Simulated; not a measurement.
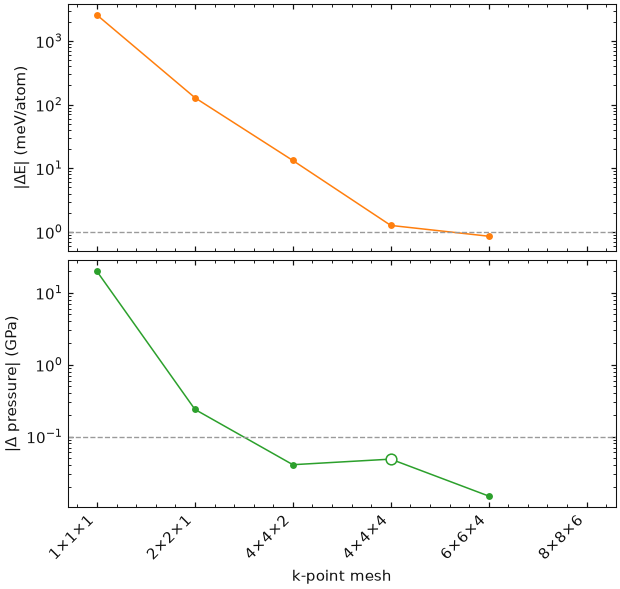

Convergence test: the k-point mesh is varied and all else is held.
- system: Te (P1, 3 atoms in the cell)
- method: DFT PBE, scalar-relativistic, plane waves, PAW; cutoff 420 eV, Gaussian smearing of 0.01 eV
ΔE is the free energy less its value at the densest setting, 8×8×6.
Dashed lines or grey bands mark the tolerance: 1 meV/atom and 0.1 GPa.
On logarithmic panels, open markers lie below the reference value and filled ones above.
The atoms sit off their equilibrium sites.

Q: What is enough for the free energy to 1 meV/atom?

A: The free energy is within 1 meV/atom of the densest setting's value from 6×6×4 on. It is off by 2600 meV/atom at 1×1×1, 13 meV/atom at 4×4×2 and 1.3 meV/atom at 4×4×4 (always above it). The system is metallic at this level, and the Fermi surface makes the k-point sum converge slowly and unevenly.

Q: And the pressure, to 0.1 GPa?

A: The pressure is within 0.1 GPa of the densest setting's value from 4×4×2 on. It is off by 20 GPa at 1×1×1 and 0.24 GPa at 2×2×1.

Run times: 6 timed runs behind this (PBE single point; inputs of 3 atoms) took 0.46 to 29 s of wall time each (median 3.9 s), on 2 threads (processor not recorded). The program was a development build.
